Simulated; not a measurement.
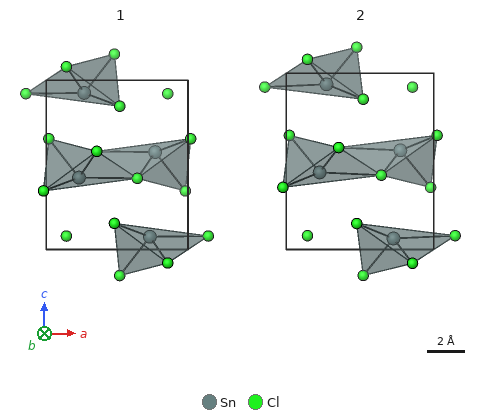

Two geometries of crystalline SnCl₂ (set up in Pnma), drawn at one scale. One is the start of a relaxation, the other its converged end. Style: polyhedral. Shown: the cell of the calculation, along the b axis.

All numbers below come from an electronic-structure code, DFT PBE+D3(BJ), scalar-relativistic, plane waves, PAW. (plane-wave cutoff 420 eV; k-point mesh 4 × 6 × 4; occupations gaussian; smearing width 0.02 eV; no spin polarisation; cell and atoms relaxed; force threshold 0.01 eV/Å; at most 80 steps)

Which geometry has the lower energy?

Structure 1 is the relaxed one. After 6 accepted moves (7 points after the start) the energy has fallen by 81.5 meV per cell of the calculation. Largest force component: 0.16 eV/Å at the start, 0.0013 eV/Å at the end. The pressure goes from 0.00 to 0.01 GPa. The SCF was repeated once at an unchanged geometry on a basis and grid sized afresh for the cell, which shifted the energy by 1.6 meV per cell of the calculation at most. The largest moves relative to the cell, 0.12 Å, are those of Sn atoms. By element the largest moves are Sn 0.12 Å, Cl 0.07 Å. The drawn cell changes as follows: a 8.064 → 7.745 Å (−3.9 %), b 4.290 → 4.374 Å (+2.0 %), c 9.623 → 9.244 Å (−3.9 %); the volume changes by −5.9 %. Some distances before and after: Cl–Sn 3.373 → 3.186 Å, Cl–Sn 2.608 → 2.685 Å, Cl–Sn 2.743 → 2.789 Å, Cl–Sn 3.047 → 3.011 Å. Among the angles between lasting bonds that change: Cl–Sn–Cl 81.7° → 79.0°. The space group stays Pnma (No. 62).

Timing: the PBE+D3(BJ) cell relaxation behind this (12 atoms in its input) took 7.7 min of wall time on one thread of Arm Neoverse V1, with a peak memory of 0.87 GiB. The command was `dft run input.yaml --threads 1 --pin off --max-ram 2560MiB --backend cpu --events-out ev --progress --plain --runs-dir out`. The host was shared, so the time is rough. The program was a development build.
